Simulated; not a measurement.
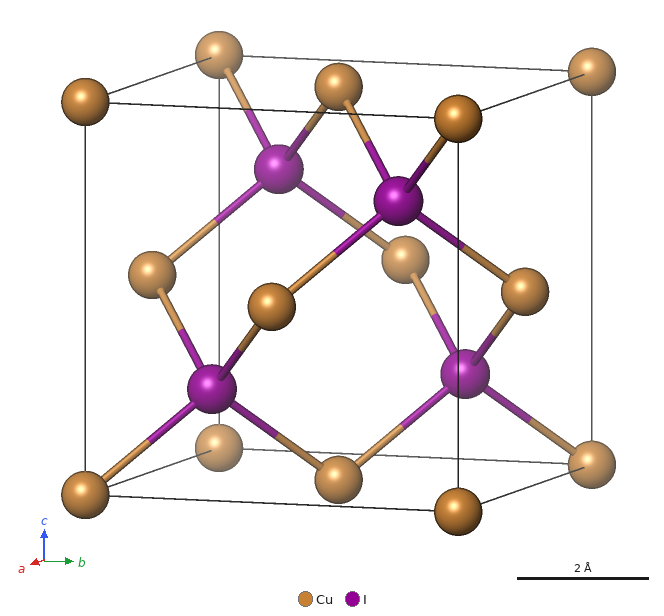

The figure gives a ball-and-stick picture of the atoms, viewed slightly off an axis. The outline marks the conventional unit cell. Cell: a = 6.07 Å, b = 6.07 Å, c = 6.07 Å, α = 90.00°, β = 90.00°, γ = 90.00°.

About the cell: it is a structure as deposited in the Crystallography Open Database, scaled to 100.5 % of the listed volume, and it is unrelaxed. It went into a calculation with the program.

Q: Notes on the structure:

A: It has the composition CuI. It belongs to space group F-43m (No. 216) and has a face-centred cubic lattice. Prototype: zinc blende (sphalerite type). It has 8 atoms to the cell (4 Cu, 4 I). Each Cu atom is coordinated by four I in a tetrahedral arrangement at about 2.6 Å. Each I atom has four Cu in a tetrahedral arrangement at about 2.6 Å around it. The bonds build a three-dimensional framework.

Level of theory and settings: unnamed code, DFT, PAW plane waves, PBEsol, an energy cutoff of 420 eV, k-points about 0.26 Å⁻¹ apart, cold smearing of 0.15 eV, no spin polarisation.

Q: Classify it as metallic or gapped, with the value.

A: A semiconductor at this level, with a gap of 0.99 eV on the k-mesh.

Q: Give the Bader charge of each element.

A: Cu +0.29 e; I -0.29 e.

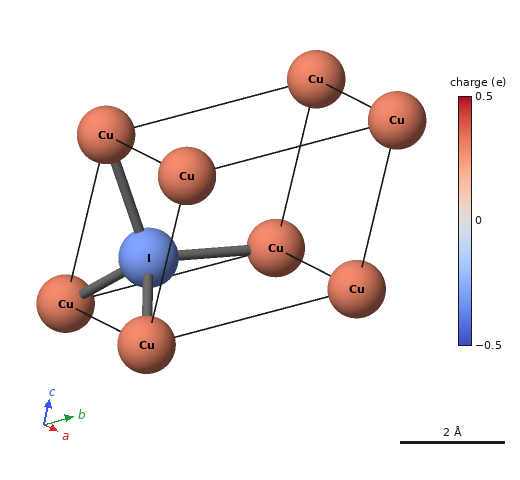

The atoms coloured by those charges. The run's cell of 2 atoms is drawn, so axes and origin can differ from the first picture.

Q: Has the structure come to rest?

A: No. All forces vanish to within 0.01 eV/Å. The pressure is -2.8 GPa, so the cell would contract.

The run behind this (2 atoms in its input) took 13 s (wall time) on one thread (processor not recorded). The program was a development build.
